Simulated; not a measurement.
Take the following structure.

```
Ga As
1.0
     3.98814    0.00000    0.00000
    -1.99407    3.45383    0.00000
     0.00000    0.00000    6.57512
Ga As
2 2
Direct
  0.33333 0.66667 0.00002
  0.66667 0.33333 0.50002
  0.33333 0.66667 0.37398
  0.66667 0.33333 0.87398
```

**Summarise the structure in words.**

It has the composition GaAs. It belongs to space group P6_3mc (No. 186) and has a primitive hexagonal lattice. This arrangement goes by the name wurtzite. Counting shared atoms by their share gives 2 Ga, 2 As, or 4 atoms. The polyhedra are GaAs4 tetrahedra; they share corners. Ga is coordinated by four As in a tetrahedral arrangement at 2.45 to 2.46 Å. Each As atom has four Ga in a tetrahedral arrangement at 2.45 to 2.46 Å around it. The bonds build a three-dimensional framework.

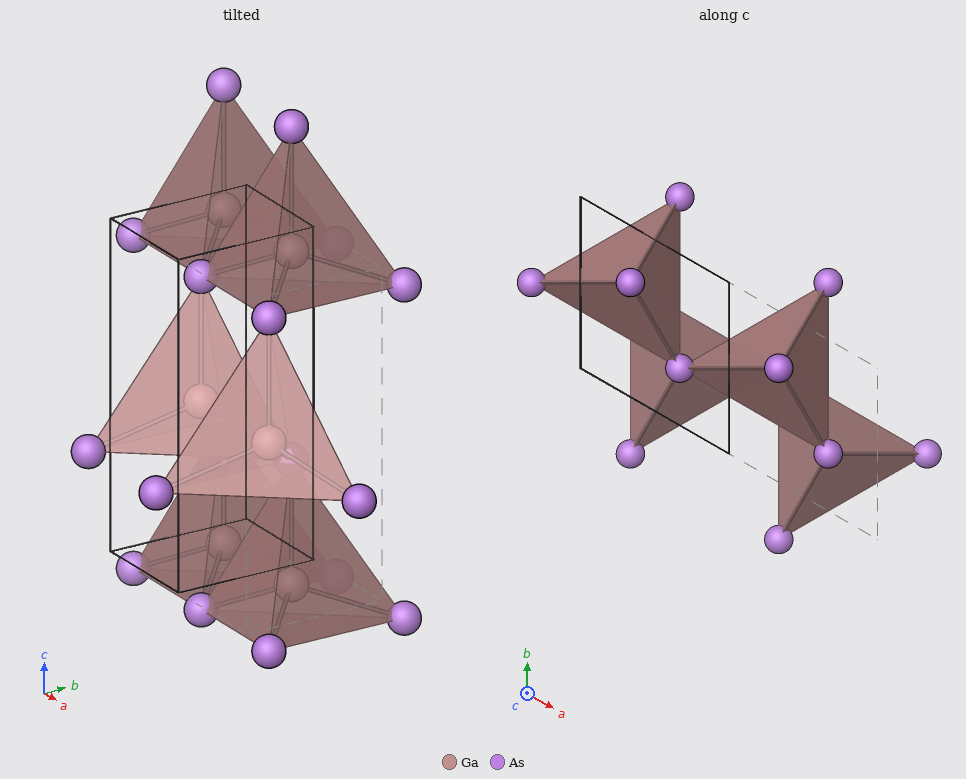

Crystal structure, polyhedral style, seen slightly off an axis and along the c axis. 2×1×1 cells are drawn; the solid outline is the conventional unit cell. A few atoms beyond the faces are included. Colours: gallium pink, arsenic purple.

The structure was taken from a structure listed in the Materials Project. Earlier steps of the study may have refined or changed the cell and positions. The program was used for an electronic-structure calculation on it.

Run time: the PBEsol phonon run behind this took 7.3 min on one thread of AMD EPYC 9R45 (Zen 5), with a peak memory of 2.7 GiB. Command: `dft run input.yaml --threads 1 --pin off --max-ram 3072MiB --backend cpu --events-out ev --progress --plain --runs-dir out`. The host was shared, so the time is rough. The program was a development build.
